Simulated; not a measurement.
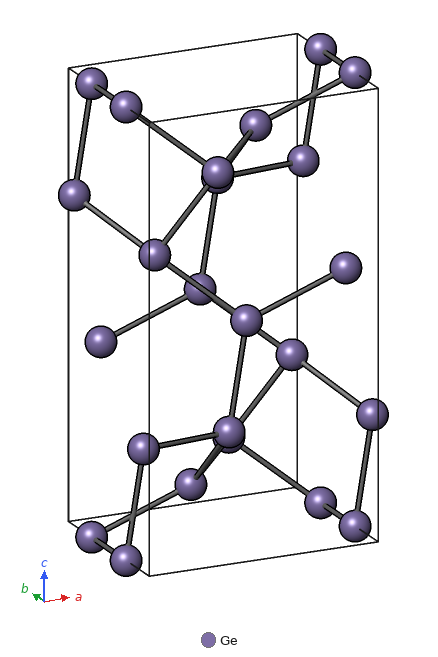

We look at a ball-and-stick model of the crystal slightly off an axis. The simulation cell is drawn as a box.

Full input:
```yaml
crystal:
  lattice:
    - [4.9460655643, -2.855612285, -1.9700863685]
    - [0.0, 0.0, -5.9102591056]
    - [4.9460655643, 8.5668368549, 0.0]
  atoms:
    - { symbol: Ge, position: [0.5, 0.7871277287, 0.5] }
    - { symbol: Ge, position: [0.0, 0.2871277287, 0.0] }
    - { symbol: Ge, position: [0.5, 0.2128722713, 0.5] }
    - { symbol: Ge, position: [0.0, 0.7128722713, 0.0] }
    - { symbol: Ge, position: [0.0549985323, 0.2276568815, 0.2488076623] }
    - { symbol: Ge, position: [0.5549985323, 0.7276568815, 0.7488076623] }
    - { symbol: Ge, position: [0.0992892404, 0.8795599788, 0.403095435] }
    - { symbol: Ge, position: [0.5992892404, 0.3795599788, 0.903095435] }
    - { symbol: Ge, position: [0.3457122273, 0.1307523165, 0.8480969027] }
    - { symbol: Ge, position: [0.8457122273, 0.6307523165, 0.3480969027] }
    - { symbol: Ge, position: [0.9450014677, 0.7723431185, 0.7511923377] }
    - { symbol: Ge, position: [0.4450014677, 0.2723431185, 0.2511923377] }
    - { symbol: Ge, position: [0.9007107596, 0.1204400212, 0.596904565] }
    - { symbol: Ge, position: [0.4007107596, 0.6204400212, 0.096904565] }
    - { symbol: Ge, position: [0.6542877727, 0.8692476835, 0.1519030973] }
    - { symbol: Ge, position: [0.1542877727, 0.3692476835, 0.6519030973] }
basis:
  ecutwfc: 500
kpoints:
  mp_grid: { grid: [7, 7, 4] }
hamiltonian:
  xc: r2scan
scf:
  occupations: { method: gaussian, width: 0.15 }
output:
  forces: true
  stress: true
  eigenvalues: true
```
Run as:
```sh
dft run input.yaml --threads 2 --pin off --max-ram 5120MiB --backend cpu --events-out ev --progress --plain --runs-dir out
```

The calculation: unnamed code, DFT r2SCAN, scalar-relativistic, plane waves, PAW, with a cutoff energy of 500 eV, 7×7×4 k-points, Gaussian smearing of 0.15 eV, no spin polarisation.

Does it come out as a metal, or with a gap?

Answer. No gap: in this calculation bands cross the Fermi level.

What is the pressure at this volume?

Answer. The computed pressure is 0.0 GPa, close to zero.

It goes back to a structure listed in the Materials Project. Earlier steps of the study, as a rule a relaxation of our own, may have changed the cell and positions, so they can lie some per cent off the listed ones. It was run through an electronic-structure code as a DFT input.

Timing: the r2SCAN single point behind this (16 atoms in its input) took 3.6 min of wall time on 2 threads of virtual AMD Turin (Zen 5), with a peak memory of 3.9 GiB. The host was shared, so the time is rough. The program was a development build.
